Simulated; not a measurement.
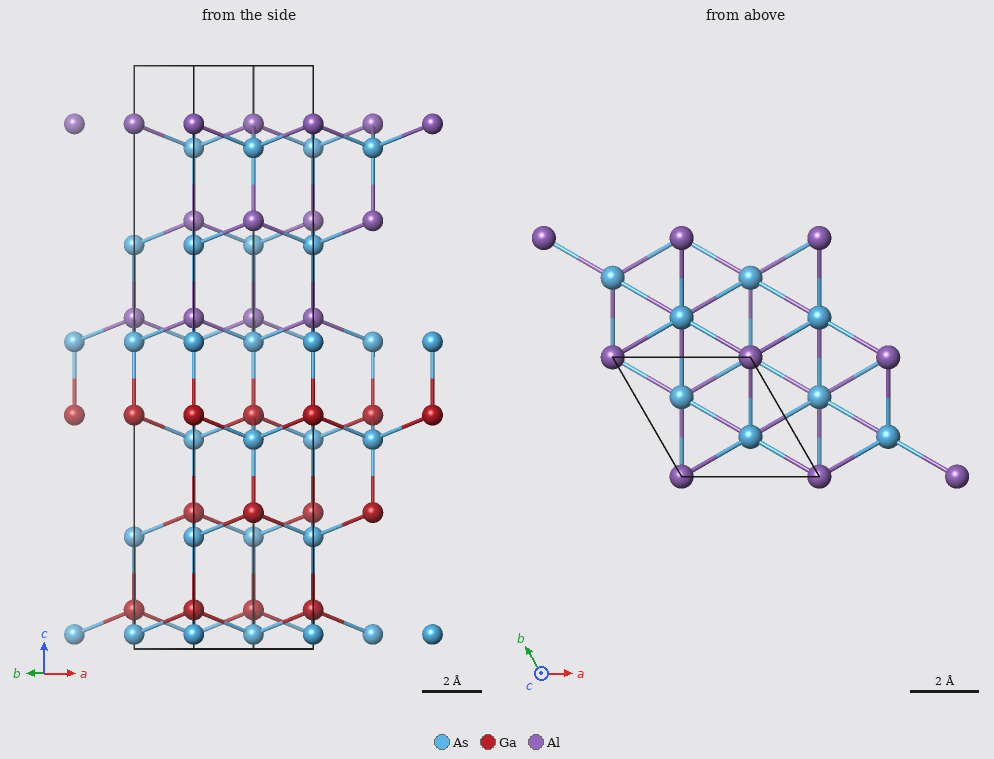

A ball-and-stick picture of a periodic stack of two materials, seen from the side and from above; the box is the simulation cell in a reduced setting, and 2×2 cells are drawn in the plane (a layer on the cell's face shows at both ends).

Question: Which materials form the stack, and in what orientation?

Answer: GaAs (1 1 1) (F-43m, 6 atoms) and AlAs (1 1 1) (F-43m, 6 atoms).

Question: Give the in-plane cell and the period of the stack.

Answer: The in-plane vectors are 4.06 and 4.06 Å long, those of GaAs, to which AlAs is strained; the stack repeats after 19.9 Å.

The atoms and the stacking vector were relaxed with DFT PBE, scalar-relativistic, plane waves, PAW, the in-plane cell held. The two parents, named as they started, are listed structures, not always the stable forms, and thin layers can change their stacking on relaxation.

The PBE cell relaxation behind this (12 atoms in its input) took 2.4 min of wall time on one thread of AMD EPYC 9R45 (Zen 5), with a peak memory of 1.1 GiB. The host was shared, and the program was a development build.
